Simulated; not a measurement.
## Geometry relaxation, with input and output: Rh (part 3 of 3)

The same run, continued: Rh (slab, 26 atoms in the cell); DFT PBE, scalar-relativistic, plane waves, PAW, no spin polarisation; cutoff 420 eV, 2×12×1 k-mesh, Gaussian smearing of 0.1 eV. The structure derives from an entry of the Crystallography Open Database. The input holds or restrains some coordinates. Forces given for the steps count only the free coordinates. It belongs to a series of runs on one base structure; here: stripe over 2 of 6 cells, two steps.

## Output, continued
```
  k-point 13: bands = ["-72.4951", "-72.4786", "-72.4672", "-72.4530", "-72.4315", "-72.4295", "-72.4107", "-72.3974", "-72.3973", "-72.3929", ... 56 levels left out ..., "-40.1317", "-40.1301", "-40.1030", "-39.9534", "-39.9429", "-39.9340", "-39.9323", "-39.9104", "-39.8789", "-39.8752", "-39.8723", "-39.8581", "-39.8578", "-39.8529", "-39.8439", "-39.8429", "-39.8365", "-39.8267", "-39.8219", "-39.7549", "-39.7544", "-39.6927", "-39.6925", "-39.6543", "-39.6370", "-39.6323", "-39.5975", "-39.5723", "-39.5661",
      "-39.5568", "-39.5538", "-39.5492", "-39.5415", "-39.5377", "-39.5349", "-39.5312", "-39.5264", "-39.5195", "0.6528", "0.6701", "0.7025", "0.7543", "0.7917", "0.8430", "0.9082", "0.9261", "1.0038", "1.0341", "1.0580", "1.0628", "1.2751", "1.3196", "1.3328", "1.3649", "1.4268", "1.4281", "1.4569", "1.5057", "1.5336", "1.6828", "1.6880", "1.7351", "1.8412", "1.8975", "1.9627", "2.0795", "2.0947", "2.1391", "2.1447",
      "2.2018", "2.2769", "2.3714", "2.4183", "2.4635", "2.4782", "2.5187", "2.5277", "2.7222", "2.7652", "2.8234", "2.8617", "2.8852", "2.8898", "2.9026", "2.9136", "3.0780", "3.2561", "3.2933", "3.3816", "3.3829", "3.4056", "3.5119", "3.5238", "3.6718", "3.7146", "3.8110", "3.8771", "3.8894", "3.9899", "3.9913", "4.0219", "4.0587", "4.1713", "4.2030", "4.2183", "4.2810", "4.4130", "4.4685", "4.5910",
      "4.7088", "4.7319", "4.7587", "4.8064", "4.8439", "4.8798", "4.8803", "4.9519", "4.9829", "5.0132", "5.0764", "5.1058", "5.2474", "5.4768", "5.4917", "5.5278", "5.5422", "5.6204", "5.6444", "5.6454", "5.7182", "5.7540", "5.7727", "5.8624", "6.0434", "6.1410", "6.2159", "6.2292", "6.2556", "6.2747", "6.3312", "6.3705", "6.3786", "6.3996", "6.4163", "6.4623", "6.4632", "6.5048", "6.5118", "6.5181",
      "6.5303", "6.5459", "6.6088", "6.6317", "6.6831", "6.7992", "6.8719", "6.9402", "6.9486", "6.9598", "6.9646", "6.9787", "6.9849", "7.0135", "7.1615", "7.2104", "7.4163", "7.4799", "7.4974", "8.6888", "8.8195", "8.8701", "8.9432", "9.1835", "9.2949", "9.3140", "9.3398", "9.4575", "10.0828", "10.1260", "10.1588", "10.1899", "10.5172", "10.6437", "10.7681", "10.7823", "11.1414", "11.1732", "11.1877", "11.2357",
      "11.7061", "12.1185", "12.1195", "12.3616", "12.4060", "12.8353", "13.0238", "13.1144", "13.1517", "13.1890", "13.2102"]
--- Relaxed structure (5 steps of the walk, 5 accepted, 0 SCFs on fresh bases) ---
  F+E_penalty+E_count = -166461.24936335 eV   max|allowed force component| = 1.819e-2 eV/Å
  atoms:
    - { symbol: Rh, position: [-1.6666637087530817e-11, 0.0, 0.07629722019999999] }
    - { symbol: Rh, position: [0.08333333333333333, 0.49999999999999994, 0.17370277979999998] }
    - { symbol: Rh, position: [0.16666666668333335, 0.0, 0.07629722019999999] }
    - { symbol: Rh, position: [0.24999999998333336, 0.49999999999999994, 0.17370277979999998] }
    - { symbol: Rh, position: [0.3333333333333333, 0.0, 0.07629722019999999] }
    - { symbol: Rh, position: [0.41666666668333335, 0.49999999999999994, 0.17370277979999998] }
    - { symbol: Rh, position: [0.4999999999833334, 0.0, 0.07629722019999999] }
    - { symbol: Rh, position: [0.5833333333333333, 0.49999999999999994, 0.17370277979999998] }
    - { symbol: Rh, position: [0.6666666666833333, 0.0, 0.07629722019999999] }
    - { symbol: Rh, position: [0.7499999999833332, 0.49999999999999994, 0.17370277979999998] }
    - { symbol: Rh, position: [0.8333333333333333, 0.0, 0.07629722019999999] }
    - { symbol: Rh, position: [0.9166666666833333, 0.49999999999999994, 0.17370277979999998] }
    - { symbol: Rh, position: [-0.0004879300929043224, 0.0, 0.270713148465819] }
    - { symbol: Rh, position: [0.08333333333333333, 0.49999999999999994, 0.36522543665925117] }
    - { symbol: Rh, position: [0.167154596759571, 0.0, 0.270713148465819] }
    - { symbol: Rh, position: [0.25375146268578347, 0.49999999999999994, 0.3699747065119655] }
    - { symbol: Rh, position: [0.3329269631931992, 0.0, 0.27093156539639573] }
    - { symbol: Rh, position: [0.41611852774562386, 0.49999999999999994, 0.3647995925709335] }
    - { symbol: Rh, position: [0.49993993717114105, 0.0, 0.27139197351420513] }
    - { symbol: Rh, position: [0.5833333333333333, 0.49999999999999994, 0.3649290963898381] }
    - { symbol: Rh, position: [0.6667267294955256, 0.0, 0.27139197351420513] }
    - { symbol: Rh, position: [0.7505481389210427, 0.49999999999999994, 0.3647995925709335] }
    - { symbol: Rh, position: [0.8337397034734674, 0.0, 0.27093156539639573] }
    - { symbol: Rh, position: [0.9129152039808832, 0.49999999999999994, 0.3699747065119655] }
    - { symbol: Rh, position: [0.0012579689499608807, 0.0, 0.4571323554391776] }
    - { symbol: Rh, position: [0.16540869771670588, 0.0, 0.4571323554391776] }
--- Löwdin populations: 26 sites ---
  site symbol       q [e]
     0     Rh     16.9431
     1     Rh     16.8549
     2     Rh     16.9431
     3     Rh     16.8780
     4     Rh     16.9400
     5     Rh     16.8788
     6     Rh     16.9348
     7     Rh     16.8786
     8     Rh     16.9348
     9     Rh     16.8788
    10     Rh     16.9400
    11     Rh     16.8780
    12     Rh     16.8822
    13     Rh     16.8733
    14     Rh     16.8822
    15     Rh     16.9170
    16     Rh     16.8923
    17     Rh     16.9197
    18     Rh     16.8678
    19     Rh     16.9431
    20     Rh     16.8678
    21     Rh     16.9197
    22     Rh     16.8923
    23     Rh     16.9170
    24     Rh     16.9346
    25     Rh     16.9346
  spilling = 0.005596 (of n_electrons = 442.000000)
```

## File populations.tsv
```
# site	symbol	l	j	q
# orbitals = lowdin
# n_electrons = 442.000000
# spilling = 0.005596
0	Rh	0_4S	-	1.992181
0	Rh	0_5S	-	0.746148
0	Rh	1_4P	-	5.992890
0	Rh	2_4D	-	8.211904
1	Rh	0_4S	-	1.988141
1	Rh	0_5S	-	0.763312
1	Rh	1_4P	-	5.994815
1	Rh	2_4D	-	8.108662
2	Rh	0_4S	-	1.992181
2	Rh	0_5S	-	0.746148
2	Rh	1_4P	-	5.992890
2	Rh	2_4D	-	8.211904
3	Rh	0_4S	-	1.988143
3	Rh	0_5S	-	0.772662
3	Rh	1_4P	-	5.994622
3	Rh	2_4D	-	8.122534
4	Rh	0_4S	-	1.992181
4	Rh	0_5S	-	0.746039
4	Rh	1_4P	-	5.992966
4	Rh	2_4D	-	8.208839
5	Rh	0_4S	-	1.988265
5	Rh	0_5S	-	0.770444
5	Rh	1_4P	-	5.994665
5	Rh	2_4D	-	8.125396
6	Rh	0_4S	-	1.992177
6	Rh	0_5S	-	0.745012
6	Rh	1_4P	-	5.993027
6	Rh	2_4D	-	8.204604
7	Rh	0_4S	-	1.988270
7	Rh	0_5S	-	0.772171
7	Rh	1_4P	-	5.994666
7	Rh	2_4D	-	8.123508
8	Rh	0_4S	-	1.992177
8	Rh	0_5S	-	0.745012
8	Rh	1_4P	-	5.993027
8	Rh	2_4D	-	8.204604
9	Rh	0_4S	-	1.988265
9	Rh	0_5S	-	0.770444
9	Rh	1_4P	-	5.994665
9	Rh	2_4D	-	8.125396
10	Rh	0_4S	-	1.992181
10	Rh	0_5S	-	0.746039
10	Rh	1_4P	-	5.992966
10	Rh	2_4D	-	8.208839
11	Rh	0_4S	-	1.988143
11	Rh	0_5S	-	0.772662
11	Rh	1_4P	-	5.994622
11	Rh	2_4D	-	8.122534
12	Rh	0_4S	-	1.988086
12	Rh	0_5S	-	0.770063
12	Rh	1_4P	-	5.994463
12	Rh	2_4D	-	8.129543
13	Rh	0_4S	-	1.987470
13	Rh	0_5S	-	0.774799
13	Rh	1_4P	-	5.994460
13	Rh	2_4D	-	8.116615
14	Rh	0_4S	-	1.988086
14	Rh	0_5S	-	0.770063
14	Rh	1_4P	-	5.994463
14	Rh	2_4D	-	8.129543
15	Rh	0_4S	-	1.989446
15	Rh	0_5S	-	0.784492
15	Rh	1_4P	-	5.993890
15	Rh	2_4D	-	8.149167
16	Rh	0_4S	-	1.987843
16	Rh	0_5S	-	0.783647
16	Rh	1_4P	-	5.994413
16	Rh	2_4D	-	8.126394
17	Rh	0_4S	-	1.991555
17	Rh	0_5S	-	0.746871
17	Rh	1_4P	-	5.992648
17	Rh	2_4D	-	8.188595
18	Rh	0_4S	-	1.987749
18	Rh	0_5S	-	0.770590
18	Rh	1_4P	-	5.994596
18	Rh	2_4D	-	8.114877
19	Rh	0_4S	-	1.991831
19	Rh	0_5S	-	0.752047
19	Rh	1_4P	-	5.992551
19	Rh	2_4D	-	8.206652
20	Rh	0_4S	-	1.987749
20	Rh	0_5S	-	0.770590
20	Rh	1_4P	-	5.994596
20	Rh	2_4D	-	8.114877
21	Rh	0_4S	-	1.991555
21	Rh	0_5S	-	0.746871
21	Rh	1_4P	-	5.992648
21	Rh	2_4D	-	8.188595
22	Rh	0_4S	-	1.987843
22	Rh	0_5S	-	0.783647
22	Rh	1_4P	-	5.994413
22	Rh	2_4D	-	8.126394
23	Rh	0_4S	-	1.989446
23	Rh	0_5S	-	0.784492
23	Rh	1_4P	-	5.993890
23	Rh	2_4D	-	8.149167
24	Rh	0_4S	-	1.992408
24	Rh	0_5S	-	0.733753
24	Rh	1_4P	-	5.991623
24	Rh	2_4D	-	8.216866
25	Rh	0_4S	-	1.992408
25	Rh	0_5S	-	0.733753
25	Rh	1_4P	-	5.991623
25	Rh	2_4D	-	8.216866
```

## Trajectory as extended XYZ (Å, eV, eV/Å), 4 of the 5 frames kept, from step=1 to step=5
```
26
Lattice="16.2492 0.0000 0.0000 0.0000 2.7082 0.0000 0.0000 0.0000 19.6600" Properties=species:S:1:pos:R:3:forces:R:3 step=1 energy=-166461.00658
Rh    0.0000    0.0000    1.5000    0.0064   0.0000   0.5426
Rh    1.3541    1.3541    3.4150    0.0000   0.0000  -0.3169
Rh    2.7082    0.0000    1.5000   -0.0064   0.0000   0.5426
Rh    4.0623    1.3541    3.4150    0.0787   0.0000  -0.4777
Rh    5.4164    0.0000    1.5000   -0.0006   0.0000   0.5527
Rh    6.7705    1.3541    3.4150    0.1054   0.0000  -0.5324
Rh    8.1246    0.0000    1.5000   -0.0356   0.0000   0.4888
Rh    9.4787    1.3541    3.4150    0.0000   0.0000  -0.3650
Rh   10.8328    0.0000    1.5000    0.0356   0.0000   0.4888
Rh   12.1869    1.3541    3.4150   -0.1054   0.0000  -0.5324
Rh   13.5410    0.0000    1.5000    0.0006   0.0000   0.5527
Rh   14.8951    1.3541    3.4150   -0.0787   0.0000  -0.4777
Rh    0.0000    0.0000    5.3300    0.0982   0.0000   0.0230
Rh    1.3541    1.3541    7.2450    0.0000   0.0000   0.5600
Rh    2.7082    0.0000    5.3300   -0.0982   0.0000   0.0230
Rh    4.0623    1.3541    7.2450    0.1906   0.0000   0.4406
Rh    5.4164    0.0000    5.3300   -0.0175   0.0000   0.3496
Rh    6.7705    1.3541    7.2450   -0.0447   0.0000  -0.5156
Rh    8.1246    0.0000    5.3300   -0.0148   0.0000   0.3915
Rh    9.4787    1.3541    7.2450    0.0000   0.0000  -0.4837
Rh   10.8328    0.0000    5.3300    0.0148   0.0000   0.3915
Rh   12.1869    1.3541    7.2450    0.0447   0.0000  -0.5156
Rh   13.5410    0.0000    5.3300    0.0175   0.0000   0.3496
Rh   14.8951    1.3541    7.2450   -0.1906   0.0000   0.4406
Rh    0.0000    0.0000    9.1600    0.3278   0.0000  -0.9603
Rh    2.7082    0.0000    9.1600   -0.3278   0.0000  -0.9603
26
Lattice="16.2492 0.0000 0.0000 0.0000 2.7082 0.0000 0.0000 0.0000 19.6600" Properties=species:S:1:pos:R:3:forces:R:3 step=2 energy=-166461.21628
Rh    0.0000    0.0000    1.5000    0.0116   0.0000   0.5494
Rh    1.3541    1.3541    3.4150    0.0000   0.0000  -0.2724
Rh    2.7082    0.0000    1.5000   -0.0116   0.0000   0.5494
Rh    4.0623    1.3541    3.4150    0.1182   0.0000  -0.5084
Rh    5.4164    0.0000    1.5000   -0.0173   0.0000   0.5623
Rh    6.7705    1.3541    3.4150    0.0727   0.0000  -0.6244
Rh    8.1246    0.0000    1.5000   -0.0368   0.0000   0.5000
Rh    9.4787    1.3541    3.4150    0.0000   0.0000  -0.5201
Rh   10.8328    0.0000    1.5000    0.0368   0.0000   0.5000
Rh   12.1869    1.3541    3.4150   -0.0727   0.0000  -0.6244
Rh   13.5410    0.0000    1.5000    0.0173   0.0000   0.5623
Rh   14.8951    1.3541    3.4150   -0.1182   0.0000  -0.5084
Rh   -0.0016    0.0000    5.3328   -0.0464   0.0000  -0.1692
Rh    1.3541    1.3541    7.2043    0.0000   0.0000  -0.5826
Rh    2.7098    0.0000    5.3328    0.0464   0.0000  -0.1692
Rh    4.1059    1.3541    7.2616    0.1434   0.0000   0.0442
Rh    5.4082    0.0000    5.3434   -0.0034   0.0000  -0.1572
Rh    6.7772    1.3541    7.1594   -0.0788   0.0000   0.1220
Rh    8.1224    0.0000    5.3284    0.0030   0.0000  -0.0658
Rh    9.4787    1.3541    7.1560    0.0000   0.0000   0.1187
Rh   10.8350    0.0000    5.3284   -0.0030   0.0000  -0.0658
Rh   12.1802    1.3541    7.1594    0.0788   0.0000   0.1220
Rh   13.5492    0.0000    5.3434    0.0034   0.0000  -0.1572
Rh   14.8516    1.3541    7.2616   -0.1434   0.0000   0.0442
Rh    0.0439    0.0000    8.9671   -0.3562   0.0000   0.3740
Rh    2.6643    0.0000    8.9671    0.3562   0.0000   0.3740
26
Lattice="16.2492 0.0000 0.0000 0.0000 2.7082 0.0000 0.0000 0.0000 19.6600" Properties=species:S:1:pos:R:3:forces:R:3 step=4 energy=-166461.24874
Rh    0.0000    0.0000    1.5000    0.0107   0.0000   0.5376
Rh    1.3541    1.3541    3.4150    0.0000   0.0000  -0.3348
Rh    2.7082    0.0000    1.5000   -0.0107   0.0000   0.5376
Rh    4.0623    1.3541    3.4150    0.1301   0.0000  -0.5487
Rh    5.4164    0.0000    1.5000   -0.0111   0.0000   0.5493
Rh    6.7705    1.3541    3.4150    0.1147   0.0000  -0.6150
Rh    8.1246    0.0000    1.5000   -0.0398   0.0000   0.5025
Rh    9.4787    1.3541    3.4150    0.0000   0.0000  -0.4752
Rh   10.8328    0.0000    1.5000    0.0398   0.0000   0.5025
Rh   12.1869    1.3541    3.4150   -0.1147   0.0000  -0.6150
Rh   13.5410    0.0000    1.5000    0.0111   0.0000   0.5493
Rh   14.8951    1.3541    3.4150   -0.1301   0.0000  -0.5487
Rh   -0.0059    0.0000    5.3207   -0.0002   0.0000   0.0296
Rh    1.3541    1.3541    7.1901    0.0000   0.0000  -0.0554
Rh    2.7141    0.0000    5.3207    0.0002   0.0000   0.0296
Rh    4.1194    1.3541    7.2753    0.0004   0.0000   0.0096
Rh    5.4080    0.0000    5.3315    0.0126   0.0000  -0.0086
Rh    6.7676    1.3541    7.1733   -0.0351   0.0000  -0.0064
Rh    8.1225    0.0000    5.3338    0.0107   0.0000   0.0057
Rh    9.4787    1.3541    7.1748    0.0000   0.0000  -0.0085
Rh   10.8349    0.0000    5.3338   -0.0107   0.0000   0.0057
Rh   12.1898    1.3541    7.1733    0.0351   0.0000  -0.0064
Rh   13.5494    0.0000    5.3315   -0.0126   0.0000  -0.0086
Rh   14.8380    1.3541    7.2753   -0.0004   0.0000   0.0096
Rh    0.0231    0.0000    8.9972   -0.0265   0.0000  -0.0187
Rh    2.6851    0.0000    8.9972    0.0265   0.0000  -0.0187
26
Lattice="16.2492 0.0000 0.0000 0.0000 2.7082 0.0000 0.0000 0.0000 19.6600" Properties=species:S:1:pos:R:3:forces:R:3 step=5 energy=-166461.24936
Rh    0.0000    0.0000    1.5000    0.0085   0.0000   0.5385
Rh    1.3541    1.3541    3.4150    0.0000   0.0000  -0.3315
Rh    2.7082    0.0000    1.5000   -0.0085   0.0000   0.5385
Rh    4.0623    1.3541    3.4150    0.1233   0.0000  -0.5622
Rh    5.4164    0.0000    1.5000   -0.0095   0.0000   0.5479
Rh    6.7705    1.3541    3.4150    0.1341   0.0000  -0.6269
Rh    8.1246    0.0000    1.5000   -0.0401   0.0000   0.5028
Rh    9.4787    1.3541    3.4150    0.0000   0.0000  -0.4776
Rh   10.8328    0.0000    1.5000    0.0401   0.0000   0.5028
Rh   12.1869    1.3541    3.4150   -0.1341   0.0000  -0.6269
Rh   13.5410    0.0000    1.5000    0.0095   0.0000   0.5479
Rh   14.8951    1.3541    3.4150   -0.1233   0.0000  -0.5622
Rh   -0.0079    0.0000    5.3222    0.0040   0.0000  -0.0156
Rh    1.3541    1.3541    7.1803    0.0000   0.0000   0.0182
Rh    2.7161    0.0000    5.3222   -0.0040   0.0000  -0.0156
Rh    4.1233    1.3541    7.2737   -0.0039   0.0000   0.0048
Rh    5.4098    0.0000    5.3265   -0.0025   0.0000   0.0042
Rh    6.7616    1.3541    7.1719    0.0040   0.0000  -0.0035
Rh    8.1236    0.0000    5.3356   -0.0027   0.0000  -0.0007
Rh    9.4787    1.3541    7.1745    0.0000   0.0000   0.0040
Rh   10.8338    0.0000    5.3356    0.0027   0.0000  -0.0007
Rh   12.1958    1.3541    7.1719   -0.0040   0.0000  -0.0035
Rh   13.5476    0.0000    5.3265    0.0025   0.0000   0.0042
Rh   14.8342    1.3541    7.2737    0.0039   0.0000   0.0048
Rh    0.0204    0.0000    8.9872    0.0039   0.0000   0.0040
Rh    2.6878    0.0000    8.9872   -0.0039   0.0000   0.0040
```

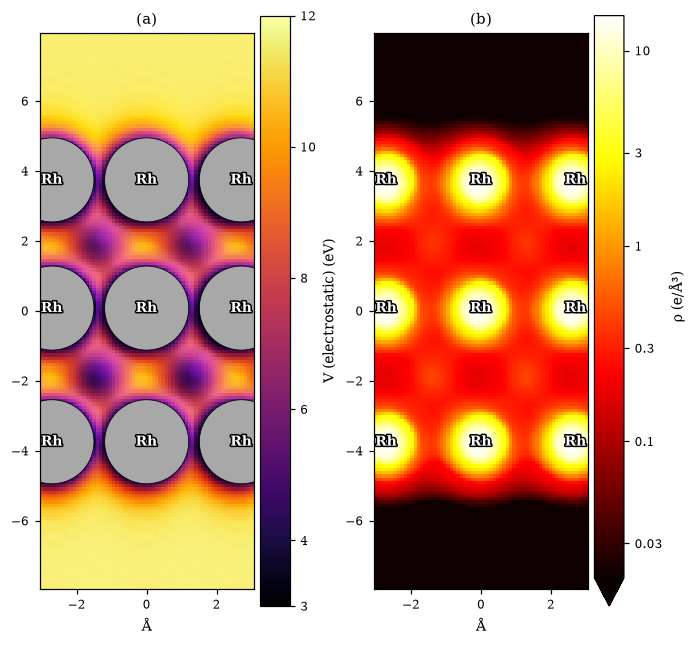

**Figure 1.** (a) electrostatic potential (local pseudopotential plus Hartree) felt by an electron; (b) valence electron density on the (100) plane of the calculation cell, a cut from vacuum to vacuum. Grey discs, where drawn, cover atomic cores. The section cuts through Rh sites. Rh–Rh (2.71 Å): ρ is about 0.34 e/Å³ halfway. The density dies away to nearly zero in the vacuum. The fields are those of the smooth PAW valence density.

## Summary

```json
{"quantity": "outcome", "value": "converged under the restraints of the input"}
{"quantity": "electrons treated", "value": "442"}
{"quantity": "free energy", "value": "−166461.2494 eV"}
{"quantity": "Fermi energy", "value": "6.309 eV"}
{"quantity": "gap on the k-point mesh", "value": "none (metallic)"}
{"quantity": "final volume", "value": "865.16 Å³"}
{"quantity": "largest force (length of the vector) at the end, held atoms and coordinates included", "value": "0.641 eV/Å"}
{"quantity": "wall time", "value": "18 min (CPU time 66 min)"}
{"quantity": "peak memory", "value": "5.2 GiB"}
```

The program warns: the density in the vacuum is higher than it should be, so vacuum levels may be off; the exchange-correlation potential is rough where the density is thin.

Hardware used: 4 threads of Intel Xeon at 2.5 GHz (Skylake/Cascade Lake). The host was shared, and the program was a development build.
